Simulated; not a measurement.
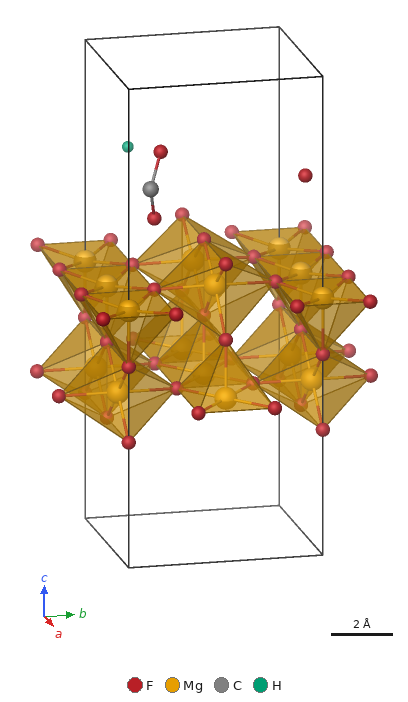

Figure 1. The starting structure (polyhedral view of the cell of the calculation, with the vacuum cut short, seen slightly off an axis; polyhedra are completed across the faces of the cell). An atom can appear more than once, as a periodic image.

# Mg$_{8}$HCF$_{19}$: geometry relaxation (part 1 of 4)

System: Mg$_{8}$HCF$_{19}$ (slab, 29 atoms in the cell).
Method: DFT PBE+D3(BJ), scalar-relativistic, plane waves, PAW, no spin polarisation.

The structure derives from an entry of the Crystallography Open Database. The input holds or restrains some coordinates. Forces given for the steps count only the free coordinates. It belongs to a series of runs on one base structure; here: 1 CHF3 a cell, upright, over a top F site.

**Output**
```
Engine: dft, aarch64-unknown-linux-gnu
Pseudopotentials: kind: paw
Pseudopotential: F, paw, valence charge 7, recommended cutoff 420 eV (normal), F.paw
Pseudopotential: Mg, paw, valence charge 10, recommended cutoff 420 eV (normal), Mg.paw
Pseudopotential: C, paw, valence charge 4, recommended cutoff 420 eV (normal), C.paw
Pseudopotential: H, paw, valence charge 1, recommended cutoff 420 eV (normal), H.paw
Functional definition: PBE
  parameter kappa = 0.804
  parameter beta = 0.06672455060314922
  exchange = pbe_x(kappa = kappa, mu = beta*pi^2/3)
  correlation = pbe_c(beta = beta)
Crystal: 29 atoms, lattice volume = 1058.984 Å³
Basis set: ecut = 420 eV, 20645 PW (Γ), exchange–correlation on 90×90×360 points (8 copies of the dense FFT grid, shifted against one another)
Bands: 138, of which v1, the nominal top of the filled ones, is band 109 counted from 1 (108 counted from 0)
Symmetry: 1 space group operations
Space group: P1 (ITA 1), of the structure as read, at distance tolerance 1.0e-4 Å
k-points: 5 of 9 (time reversal used)
Non-local potential: F, projectors of the file, l = 0: 2, l = 1: 2, l = 2: 1
Non-local potential: Mg, projectors of the file, l = 0: 3, l = 1: 2, l = 2: 1
Non-local potential: C, projectors of the file, l = 0: 2, l = 1: 2, l = 2: 1
Non-local potential: H, projectors of the file, l = 0: 2, l = 1: 1
PAW form: soft (Blöchl's): semilocal exchange-correlation on the pseudo side does not see the compensation charge
PAW one-centre angular grid: F, 110 points (default); XC on 64 Gauss nodes
PAW one-centre angular grid: Mg, 110 points (default); XC on 64 Gauss nodes
PAW one-centre angular grid: C, 110 points (default); XC on 64 Gauss nodes
PAW one-centre angular grid: H, 110 points (default); XC on 64 Gauss nodes
Initial density: superposition of atomic densities (neutral atoms: chi_scale 0, normalization atom), corrected by the library's trained network
Initial wavefunctions: pseudopotential atomic-orbital guess
Functional: x = pbe(κ = 0.804, μ = 0.2195149727645171), c = pbe(β = 0.06672455060314922)
SCF iter   1: F=—  HF=-31054.132989 eV  |F-HF|=—  |Δ(HF+E_count)|=         —  Δρ=1.79e-3  dr2=5.19e-2  ethr=1.77e-3  p=-0.080 e·Å  D=-1.37e-2 V/Å  ΔV_dip=0.36 eV  dr2_dipole=1.04e-3  V_vac-E_F(+/−)=5.89/5.53 eV  ⟨swp⟩=6.0  Hψ=2800  notcnv=0  defer=81
efield: sawtooth ramp at fractional position 0.9664 (placed from the atoms, in the widest stretch of the axis that holds none; the zero of the levels goes with the place), width 0.0400; the density the first Hamiltonian is built on has a dipole p = -0.080 e·Å; the dipole correction subtracts the counter field D = -1.37e-2 V/Å, which shifts the + side's vacuum level by +0.36 eV against the − side's; the planar-averaged density in the ramp window peaks in size at 7.9e-6 e/Å³
preconditioner: auto → Resta (q_TF=auto, 2.096 Å⁻¹)  ε∞=1.7  [insulator: Δε(μ)=4.871 eV  Ē_g=16.784 eV  σ=0.050 eV  W_gap=1.00  n_scr=148 (ndim 8)  ℏωp=14.1 eV  f_vac=0.676  D(μ)=0.00/eV (n_scr^D=0)  ε∞_Penn≈1.7  vacuum switching on, ρ_ref=2.0e-2 e/Å³]
SCF iter   2: F=—  HF=-31054.134312 eV  |F-HF|=—  |Δ(HF+E_count)|=   1.32e-3  Δρ=1.15e-3  dr2=1.06e-2  ethr=2.38e-5  p=-0.033 e·Å  D=-5.57e-3 V/Å  ΔV_dip=0.15 eV  dr2_dipole=3.33e-4  V_vac-E_F(+/−)=5.78/5.64 eV  ⟨swp⟩=2.4  Hψ=1211  notcnv=0  defer=116
SCF iter   3: F=—  HF=-31054.134160 eV  |F-HF|=—  |Δ(HF+E_count)|=   1.52e-4  Δρ=3.89e-4  dr2=2.18e-3  ethr=4.85e-6  p=-0.004 e·Å  D=-6.65e-4 V/Å  ΔV_dip=0.02 eV  dr2_dipole=2.48e-5  V_vac-E_F(+/−)=5.67/5.65 eV  ⟨swp⟩=2.0  Hψ=988  notcnv=0  defer=116
SCF iter   4: F=—  HF=-31054.134381 eV  |F-HF|=—  |Δ(HF+E_count)|=   2.21e-4  Δρ=1.02e-4  dr2=7.08e-5  ethr=9.99e-7  p=0.013 e·Å  D=2.26e-3 V/Å  ΔV_dip=-0.06 eV  dr2_dipole=3.75e-8  V_vac-E_F(+/−)=5.62/5.68 eV  ⟨swp⟩=2.0  Hψ=1055  notcnv=0  defer=116
iter 5 did not close the SCF: its close was put off for the readings that it lacked (scf_convergence_deferred on its scf_iter line)
SCF iter   5: F=-31054.134406 eV  HF=-31054.134414 eV  |F-HF|=8.12e-6  |Δ(HF+E_count)|=   3.33e-5  Δρ=4.29e-5  dr2=1.18e-5  ethr=3.25e-8  p=0.014 e·Å  D=2.38e-3 V/Å  ΔV_dip=-0.06 eV  dr2_dipole=4.63e-9  V_vac-E_F(+/−)=5.62/5.68 eV  ⟨swp⟩=2.0  Hψ=997  notcnv=0  defer=116
SCF iter   6: F=-31054.134412 eV  HF=-31054.134413 eV  |F-HF|=9.27e-7  |Δ(HF+E_count)|=   1.70e-6  Δρ=1.74e-5  dr2=1.84e-6  ethr=5.43e-9  p=0.014 e·Å  D=2.37e-3 V/Å  ΔV_dip=-0.06 eV  dr2_dipole=1.22e-8  V_vac-E_F(+/−)=5.62/5.68 eV  ⟨swp⟩=25.2  Hψ=7252  notcnv=0
SCF 1 converged in 6 iterations: F = -31054.134412 eV  dr2 = 1.84e-6
  greatest PAW one-centre occupation: 1.000 electrons in one spin orbital (limit 2), on the Mg atom at site 4 (counted from 0), in its partial waves of l = 0
relax step   1: F+E_penalty+E_count = -31054.13441178 eV  Δ(F+E_penalty+E_count) = +0.000e0 eV  max|allowed force component| = 1.546e0 eV/Å  Δτ_max = 0.0000 Å  (6 SCF iters, dr2 threshold 4.00e-5 eV, accepted)
Initial density: handed on by an earlier stage of this run
Initial wavefunctions: those handed on with the density
iter 1 solved again at ethr=1.59e-4 eV; its pass at ethr=3.10e-3 eV (dr2=3.46e-1 eV) is discarded
SCF iter   1: F=—  HF=-31054.280335 eV  |F-HF|=—  |Δ(HF+E_count)|=         —  Δρ=1.34e-2  dr2=3.46e-1  ethr=1.59e-4  p=0.014 e·Å  D=2.37e-3 V/Å  ΔV_dip=-0.06 eV  dr2_dipole=2.88e-5  V_vac-E_F(+/−)=5.62/5.68 eV  ⟨swp⟩=1.0  Hψ=2388  notcnv=0  defer=112
efield: sawtooth ramp at fractional position 0.9664 (handed on by an earlier solve), width 0.0400; the density the first Hamiltonian is built on has a dipole p = 0.014 e·Å; the dipole correction subtracts the counter field D = 2.37e-3 V/Å, which shifts the + side's vacuum level by -0.06 eV against the − side's; the planar-averaged density in the ramp window peaks in size at 9.6e-7 e/Å³
preconditioner: auto → Resta (q_TF=auto, 2.096 Å⁻¹)  ε∞=1.7  [insulator: Δε(μ)=5.079 eV  Ē_g=16.745 eV  σ=0.050 eV  W_gap=1.00  n_scr=148 (ndim 8)  ℏωp=14.1 eV  f_vac=0.677  D(μ)=0.00/eV (n_scr^D=0)  ε∞_Penn≈1.7  vacuum switching on, ρ_ref=2.0e-2 e/Å³]
SCF iter   2: F=—  HF=-31054.267150 eV  |F-HF|=—  |Δ(HF+E_count)|=   1.32e-2  Δρ=6.35e-3  dr2=7.11e-2  ethr=1.59e-4  p=0.020 e·Å  D=3.45e-3 V/Å  ΔV_dip=-0.09 eV  dr2_dipole=1.82e-5  V_vac-E_F(+/−)=5.59/5.68 eV  ⟨swp⟩=2.0  Hψ=994  notcnv=0  defer=112
SCF iter   3: F=—  HF=-31054.282245 eV  |F-HF|=—  |Δ(HF+E_count)|=   1.51e-2  Δρ=2.19e-3  dr2=2.02e-2  ethr=3.26e-5  p=0.010 e·Å  D=1.66e-3 V/Å  ΔV_dip=-0.04 eV  dr2_dipole=1.20e-4  V_vac-E_F(+/−)=5.63/5.68 eV  ⟨swp⟩=2.6  Hψ=1200  notcnv=0  defer=115
SCF iter   4: F=—  HF=-31054.278931 eV  |F-HF|=—  |Δ(HF+E_count)|=   3.31e-3  Δρ=3.73e-4  dr2=4.07e-4  ethr=9.24e-6  p=0.023 e·Å  D=3.93e-3 V/Å  ΔV_dip=-0.10 eV  dr2_dipole=6.86e-7  V_vac-E_F(+/−)=5.58/5.68 eV  ⟨swp⟩=2.4  Hψ=1124  notcnv=0  defer=116
SCF iter   5: F=—  HF=-31054.279040 eV  |F-HF|=—  |Δ(HF+E_count)|=   1.10e-4  Δρ=8.81e-5  dr2=4.16e-5  ethr=1.87e-7  p=0.026 e·Å  D=4.38e-3 V/Å  ΔV_dip=-0.11 eV  dr2_dipole=3.16e-8  V_vac-E_F(+/−)=5.56/5.68 eV  ⟨swp⟩=2.0  Hψ=979  notcnv=0  defer=116
SCF iter   6: F=-31054.279032 eV  HF=-31054.279033 eV  |F-HF|=5.49e-7  |Δ(HF+E_count)|=   7.64e-6  Δρ=2.62e-5  dr2=2.93e-6  ethr=1.91e-8  p=0.026 e·Å  D=4.44e-3 V/Å  ΔV_dip=-0.12 eV  dr2_dipole=4.12e-9  V_vac-E_F(+/−)=5.56/5.68 eV  ⟨swp⟩=23.8  Hψ=7363  notcnv=0
SCF 2 converged in 6 iterations: F = -31054.279032 eV  dr2 = 2.93e-6
[... from here on the iterations of each SCF are left out, up to the last one ...]
relax step   2: F+E_penalty+E_count = -31054.27903201 eV  Δ(F+E_penalty+E_count) = -1.446e-1 eV  max|allowed force component| = 6.267e-1 eV/Å  Δτ_max = 0.1936 Å  (6 SCF iters, dr2 threshold 1.00e-4 eV, accepted)
[... from here on the SCF iterations and repeated set-up lines of each step are left out, up to the last step ...]
SCF 3 converged in 5 iterations: F = -31054.316061 eV  dr2 = 6.88e-6
relax step   3: F+E_penalty+E_count = -31054.31606052 eV  Δ(F+E_penalty+E_count) = -3.703e-2 eV  max|allowed force component| = 8.346e-2 eV/Å  Δτ_max = 0.1522 Å  (5 SCF iters, dr2 threshold 2.45e-5 eV, accepted)
SCF 4 converged in 7 iterations: F = -31054.337936 eV  dr2 = 3.00e-8
relax step   4: F+E_penalty+E_count = -31054.33793623 eV  Δ(F+E_penalty+E_count) = -2.188e-2 eV  max|allowed force component| = 9.096e-2 eV/Å  Δτ_max = 0.1671 Å  (7 SCF iters, accepted)
SCF 5 converged in 8 iterations: F = -31054.348957 eV  dr2 = 1.39e-8
relax step   5: F+E_penalty+E_count = -31054.34895695 eV  Δ(F+E_penalty+E_count) = -1.102e-2 eV  max|allowed force component| = 6.465e-1 eV/Å  Δτ_max = 0.1956 Å  (8 SCF iters, accepted)
SCF 6 converged in 5 iterations: F = -31054.375536 eV  dr2 = 1.46e-5
relax step   6: F+E_penalty+E_count = -31054.37553580 eV  Δ(F+E_penalty+E_count) = -2.658e-2 eV  max|allowed force component| = 5.681e-1 eV/Å  Δτ_max = 0.1949 Å  (5 SCF iters, dr2 threshold 1.00e-4 eV, accepted)
SCF 7 converged in 5 iterations: F = -31054.406633 eV  dr2 = 2.03e-5
relax step   7: F+E_penalty+E_count = -31054.40663291 eV  Δ(F+E_penalty+E_count) = -3.110e-2 eV  max|allowed force component| = 3.550e-1 eV/Å  Δτ_max = 0.1947 Å  (5 SCF iters, dr2 threshold 1.00e-4 eV, accepted)
SCF 8 converged in 5 iterations: F = -31054.435272 eV  dr2 = 2.32e-5
relax step   8: F+E_penalty+E_count = -31054.43527169 eV  Δ(F+E_penalty+E_count) = -2.864e-2 eV  max|allowed force component| = 2.727e-1 eV/Å  Δτ_max = 0.1945 Å  (5 SCF iters, dr2 threshold 4.92e-5 eV, accepted)
SCF 9 converged in 5 iterations: F = -31054.462831 eV  dr2 = 1.58e-5
relax step   9: F+E_penalty+E_count = -31054.46283086 eV  Δ(F+E_penalty+E_count) = -2.756e-2 eV  max|allowed force component| = 3.271e-1 eV/Å  Δτ_max = 0.1921 Å  (5 SCF iters, dr2 threshold 2.90e-5 eV, accepted)
SCF 10 converged in 5 iterations: F = -31054.493120 eV  dr2 = 2.05e-5
relax step  10: F+E_penalty+E_count = -31054.49311973 eV  Δ(F+E_penalty+E_count) = -3.029e-2 eV  max|allowed force component| = 4.261e-1 eV/Å  Δτ_max = 0.1931 Å  (5 SCF iters, dr2 threshold 6.31e-5 eV, accepted)
SCF 11 converged in 5 iterations: F = -31054.527891 eV  dr2 = 2.15e-5
relax step  11: F+E_penalty+E_count = -31054.52789070 eV  Δ(F+E_penalty+E_count) = -3.477e-2 eV  max|allowed force component| = 3.622e-1 eV/Å  Δτ_max = 0.1932 Å  (5 SCF iters, dr2 threshold 1.00e-4 eV, accepted)
SCF 12 converged in 5 iterations: F = -31054.564337 eV  dr2 = 2.47e-5
relax step  12: F+E_penalty+E_count = -31054.56433739 eV  Δ(F+E_penalty+E_count) = -3.645e-2 eV  max|allowed force component| = 2.340e-1 eV/Å  Δτ_max = 0.1941 Å  (5 SCF iters, dr2 threshold 9.47e-5 eV, accepted)
SCF 13 converged in 6 iterations: F = -31054.600390 eV  dr2 = 1.30e-6
relax step  13: F+E_penalty+E_count = -31054.60039042 eV  Δ(F+E_penalty+E_count) = -3.605e-2 eV  max|allowed force component| = 1.679e-1 eV/Å  Δτ_max = 0.1939 Å  (6 SCF iters, dr2 threshold 2.29e-5 eV, accepted)
SCF 14 converged in 6 iterations: F = -31054.631606 eV  dr2 = 1.68e-6
relax step  14: F+E_penalty+E_count = -31054.63160581 eV  Δ(F+E_penalty+E_count) = -3.122e-2 eV  max|allowed force component| = 1.634e-1 eV/Å  Δτ_max = 0.1955 Å  (6 SCF iters, dr2 threshold 1.18e-5 eV, accepted)
SCF 15 converged in 6 iterations: F = -31054.656557 eV  dr2 = 1.61e-6
relax step  15: F+E_penalty+E_count = -31054.65655664 eV  Δ(F+E_penalty+E_count) = -2.495e-2 eV  max|allowed force component| = 1.774e-1 eV/Å  Δτ_max = 0.1959 Å  (6 SCF iters, dr2 threshold 1.38e-5 eV, accepted)
SCF 16 converged in 5 iterations: F = -31054.672811 eV  dr2 = 2.01e-5
relax step  16: F+E_penalty+E_count = -31054.67281092 eV  Δ(F+E_penalty+E_count) = -1.625e-2 eV  max|allowed force component| = 8.889e-2 eV/Å  Δτ_max = 0.2000 Å  (5 SCF iters, dr2 threshold 2.98e-5 eV, accepted)
SCF 17 converged in 8 iterations: F = -31054.679179 eV  dr2 = 1.30e-8
relax step  17: F+E_penalty+E_count = -31054.67917896 eV  Δ(F+E_penalty+E_count) = -6.368e-3 eV  max|allowed force component| = 1.632e-1 eV/Å  Δτ_max = 0.1335 Å  (8 SCF iters, dr2 threshold 1.98e-6 eV, accepted)
SCF 18 converged in 7 iterations: F = -31054.683286 eV  dr2 = 2.27e-8
relax step  18: F+E_penalty+E_count = -31054.68328552 eV  Δ(F+E_penalty+E_count) = -4.107e-3 eV  max|allowed force component| = 1.115e-1 eV/Å  Δτ_max = 0.0830 Å  (7 SCF iters, dr2 threshold 6.68e-6 eV, accepted)
SCF 19 converged in 7 iterations: F = -31054.686325 eV  dr2 = 1.61e-8
relax step  19: F+E_penalty+E_count = -31054.68632460 eV  Δ(F+E_penalty+E_count) = -3.039e-3 eV  max|allowed force component| = 1.205e-1 eV/Å  Δτ_max = 0.1200 Å  (7 SCF iters, dr2 threshold 5.80e-6 eV, accepted)
SCF 20 converged in 6 iterations: F = -31054.685891 eV  dr2 = 5.28e-7
relax step  20: F+E_penalty+E_count = -31054.68589112 eV  Δ(F+E_penalty+E_count) = +4.335e-4 eV  max|allowed force component| = 4.675e-1 eV/Å  Δτ_max = 0.1941 Å  (6 SCF iters, dr2 threshold 6.77e-6 eV, rejected (line search))
SCF 21 converged in 7 iterations: F = -31054.687020 eV  dr2 = 3.91e-8
relax step  21: F+E_penalty+E_count = -31054.68702044 eV  Δ(F+E_penalty+E_count) = -6.958e-4 eV  max|allowed force component| = 2.976e-1 eV/Å  Δτ_max = 0.0970 Å  (7 SCF iters, accepted)
SCF 22 converged in 5 iterations: F = -31054.692320 eV  dr2 = 1.57e-6
relax step  22: F+E_penalty+E_count = -31054.69231988 eV  Δ(F+E_penalty+E_count) = -5.299e-3 eV  max|allowed force component| = 7.519e-2 eV/Å  Δτ_max = 0.0998 Å  (5 SCF iters, dr2 threshold 8.86e-5 eV, accepted)
SCF 23 converged in 8 iterations: F = -31054.695796 eV  dr2 = 4.02e-8
relax step  23: F+E_penalty+E_count = -31054.69579557 eV  Δ(F+E_penalty+E_count) = -3.476e-3 eV  max|allowed force component| = 2.307e-1 eV/Å  Δτ_max = 0.1465 Å  (8 SCF iters, accepted)
SCF 24 converged in 8 iterations: F = -31054.698441 eV  dr2 = 2.98e-9
relax step  24: F+E_penalty+E_count = -31054.69844066 eV  Δ(F+E_penalty+E_count) = -2.645e-3 eV  max|allowed force component| = 3.164e-1 eV/Å  Δτ_max = 0.1409 Å  (8 SCF iters, dr2 threshold 3.40e-6 eV, accepted)
SCF 25 converged in 5 iterations: F = -31054.703005 eV  dr2 = 1.83e-6
relax step  25: F+E_penalty+E_count = -31054.70300450 eV  Δ(F+E_penalty+E_count) = -4.564e-3 eV  max|allowed force component| = 2.204e-1 eV/Å  Δτ_max = 0.0926 Å  (5 SCF iters, dr2 threshold 1.00e-4 eV, accepted)
SCF 26 converged in 5 iterations: F = -31054.710566 eV  dr2 = 1.01e-5
relax step  26: F+E_penalty+E_count = -31054.71056571 eV  Δ(F+E_penalty+E_count) = -7.561e-3 eV  max|allowed force component| = 1.236e-1 eV/Å  Δτ_max = 0.1949 Å  (5 SCF iters, dr2 threshold 2.36e-5 eV, accepted)
SCF 27 converged in 8 iterations: F = -31054.715482 eV  dr2 = 3.18e-9
relax step  27: F+E_penalty+E_count = -31054.71548248 eV  Δ(F+E_penalty+E_count) = -4.917e-3 eV  max|allowed force component| = 2.070e-1 eV/Å  Δτ_max = 0.1948 Å  (8 SCF iters, dr2 threshold 4.80e-6 eV, accepted)
SCF 28 converged in 5 iterations: F = -31054.718428 eV  dr2 = 5.36e-6
relax step  28: F+E_penalty+E_count = -31054.71842782 eV  Δ(F+E_penalty+E_count) = -2.945e-3 eV  max|allowed force component| = 2.750e-1 eV/Å  Δτ_max = 0.1571 Å  (5 SCF iters, dr2 threshold 1.35e-5 eV, accepted)
SCF 29 converged in 5 iterations: F = -31054.723248 eV  dr2 = 1.38e-6
relax step  29: F+E_penalty+E_count = -31054.72324798 eV  Δ(F+E_penalty+E_count) = -4.820e-3 eV  max|allowed force component| = 1.462e-1 eV/Å  Δτ_max = 0.0777 Å  (5 SCF iters, dr2 threshold 7.56e-5 eV, accepted)
SCF 30 converged in 8 iterations: F = -31054.730247 eV  dr2 = 7.46e-9
relax step  30: F+E_penalty+E_count = -31054.73024679 eV  Δ(F+E_penalty+E_count) = -6.999e-3 eV  max|allowed force component| = 7.375e-2 eV/Å  Δτ_max = 0.1914 Å  (8 SCF iters, dr2 threshold 6.04e-6 eV, accepted)
SCF 31 converged in 8 iterations: F = -31054.735464 eV  dr2 = 4.76e-8
relax step  31: F+E_penalty+E_count = -31054.73546401 eV  Δ(F+E_penalty+E_count) = -5.217e-3 eV  max|allowed force component| = 1.421e-1 eV/Å  Δτ_max = 0.1951 Å  (8 SCF iters, accepted)
SCF 32 converged in 8 iterations: F = -31054.739833 eV  dr2 = 5.82e-9
relax step  32: F+E_penalty+E_count = -31054.73983319 eV  Δ(F+E_penalty+E_count) = -4.369e-3 eV  max|allowed force component| = 1.836e-1 eV/Å  Δτ_max = 0.1949 Å  (8 SCF iters, dr2 threshold 5.14e-6 eV, accepted)
SCF 33 converged in 5 iterations: F = -31054.741587 eV  dr2 = 1.72e-5
relax step  33: F+E_penalty+E_count = -31054.74158687 eV  Δ(F+E_penalty+E_count) = -1.754e-3 eV  max|allowed force component| = 2.098e-1 eV/Å  Δτ_max = 0.1921 Å  (5 SCF iters, dr2 threshold 3.37e-5 eV, accepted)
SCF 34 converged in 4 iterations: F = -31054.743837 eV  dr2 = 6.57e-6
relax step  34: F+E_penalty+E_count = -31054.74383704 eV  Δ(F+E_penalty+E_count) = -2.250e-3 eV  max|allowed force component| = 8.855e-2 eV/Å  Δτ_max = 0.0145 Å  (4 SCF iters, dr2 threshold 4.40e-5 eV, accepted)
SCF 35 converged in 7 iterations: F = -31054.744507 eV  dr2 = 3.81e-8
relax step  35: F+E_penalty+E_count = -31054.74450687 eV  Δ(F+E_penalty+E_count) = -6.698e-4 eV  max|allowed force component| = 3.958e-2 eV/Å  Δτ_max = 0.0291 Å  (7 SCF iters, accepted)
SCF iter   1: F=—  HF=-31054.745571 eV  |F-HF|=—  |Δ(HF+E_count)|=         —  Δρ=3.46e-3  dr2=2.35e-2  ethr=1.04e-4  p=0.133 e·Å  D=2.26e-2 V/Å  ΔV_dip=-0.59 eV  dr2_dipole=2.31e-6  V_vac-E_F(+/−)=5.07/5.66 eV  ⟨swp⟩=3.0  Hψ=1571  notcnv=0  defer=112
efield: sawtooth ramp at fractional position 0.9664 (handed on by an earlier solve), width 0.0400; the density the first Hamiltonian is built on has a dipole p = 0.133 e·Å; the dipole correction subtracts the counter field D = 2.26e-2 V/Å, which shifts the + side's vacuum level by -0.59 eV against the − side's; the planar-averaged density in the ramp window peaks in size at 5.0e-7 e/Å³
preconditioner: auto → Resta (q_TF=auto, 2.096 Å⁻¹)  ε∞=1.7  [insulator: Δε(μ)=5.099 eV  Ē_g=16.911 eV  σ=0.050 eV  W_gap=1.00  n_scr=148 (ndim 8)  ℏωp=14.1 eV  f_vac=0.682  D(μ)=0.00/eV (n_scr^D=0)  ε∞_Penn≈1.7  vacuum switching on, ρ_ref=2.1e-2 e/Å³]
SCF iter   2: F=—  HF=-31054.744050 eV  |F-HF|=—  |Δ(HF+E_count)|=   1.52e-3  Δρ=1.64e-3  dr2=4.91e-3  ethr=1.08e-5  p=0.131 e·Å  D=2.24e-2 V/Å  ΔV_dip=-0.58 eV  dr2_dipole=7.85e-8  V_vac-E_F(+/−)=5.07/5.66 eV  ⟨swp⟩=2.0  Hψ=1094  notcnv=0  defer=112
SCF iter   3: F=—  HF=-31054.745073 eV  |F-HF|=—  |Δ(HF+E_count)|=   1.02e-3  Δρ=5.13e-4  dr2=1.38e-3  ethr=2.25e-6  p=0.131 e·Å  D=2.23e-2 V/Å  ΔV_dip=-0.58 eV  dr2_dipole=1.47e-8  V_vac-E_F(+/−)=5.08/5.66 eV  ⟨swp⟩=3.0  Hψ=961  notcnv=0  defer=112
SCF iter   4: F=—  HF=-31054.744746 eV  |F-HF|=—  |Δ(HF+E_count)|=   3.27e-4  Δρ=1.01e-4  dr2=2.92e-5  ethr=6.33e-7  p=0.130 e·Å  D=2.23e-2 V/Å  ΔV_dip=-0.58 eV  dr2_dipole=1.87e-9  V_vac-E_F(+/−)=5.08/5.66 eV  ⟨swp⟩=3.0  Hψ=942  notcnv=0  defer=112
SCF iter   5: F=—  HF=-31054.744760 eV  |F-HF|=—  |Δ(HF+E_count)|=   1.41e-5  Δρ=1.94e-5  dr2=2.22e-6  ethr=1.34e-8  p=0.130 e·Å  D=2.23e-2 V/Å  ΔV_dip=-0.58 eV  dr2_dipole=1.73e-8  V_vac-E_F(+/−)=5.08/5.66 eV  ⟨swp⟩=2.0  Hψ=1175  notcnv=0  defer=112
SCF iter   6: F=—  HF=-31054.744760 eV  |F-HF|=—  |Δ(HF+E_count)|=   2.41e-7  Δρ=6.97e-6  dr2=2.09e-7  ethr=1.02e-9  p=0.130 e·Å  D=2.23e-2 V/Å  ΔV_dip=-0.58 eV  dr2_dipole=2.31e-9  V_vac-E_F(+/−)=5.08/5.66 eV  ⟨swp⟩=2.0  Hψ=938  notcnv=0  defer=112
SCF iter   7: F=-31054.744760 eV  HF=-31054.744760 eV  |F-HF|=8.62e-9  |Δ(HF+E_count)|=   1.75e-7  Δρ=2.48e-6  dr2=2.74e-8  ethr=4.59e-11  p=0.131 e·Å  D=2.23e-2 V/Å  ΔV_dip=-0.58 eV  dr2_dipole=4.27e-11  V_vac-E_F(+/−)=5.08/5.66 eV  ⟨swp⟩=19.2  Hψ=5803  notcnv=0
SCF 36 converged in 7 iterations: F = -31054.744760 eV  dr2 = 2.74e-8
relax step  36: F+E_penalty+E_count = -31054.74476037 eV  Δ(F+E_penalty+E_count) = -2.535e-4 eV  max|allowed force component| = 2.616e-2 eV/Å  Δτ_max = 0.0476 Å  (7 SCF iters, accepted)
```

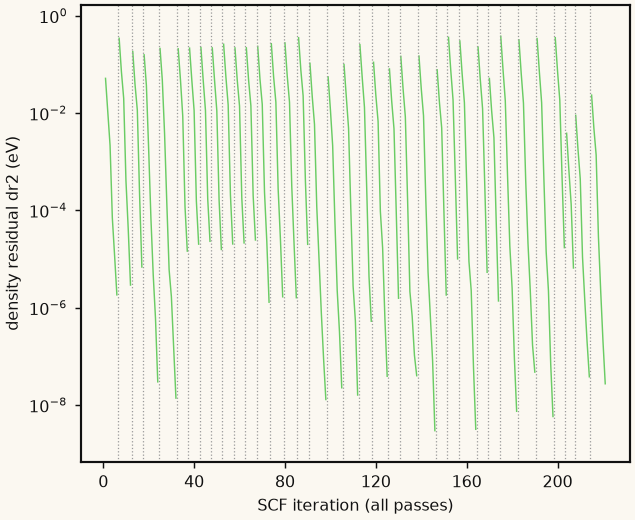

Figure 2. Convergence of the self-consistent field: density residual dr2 against the SCF iteration. The dotted lines part the SCF passes of the relaxation: geometry steps, rejected trials and re-solves on a re-selected basis. The 36 passes take 4 to 8 iterations each, 221 in all.

The PBE+D3(BJ) relaxation behind this (29 atoms in its input) needed 20 min of wall time on 4 threads of Arm Neoverse V1, with a peak memory of 2.9 GiB. The command was `dft run input.yaml --threads 4 --pin off --max-ram 10240MiB --backend cpu --events-out ev --progress --plain --runs-dir out`. The host was shared, and the program was a development build.
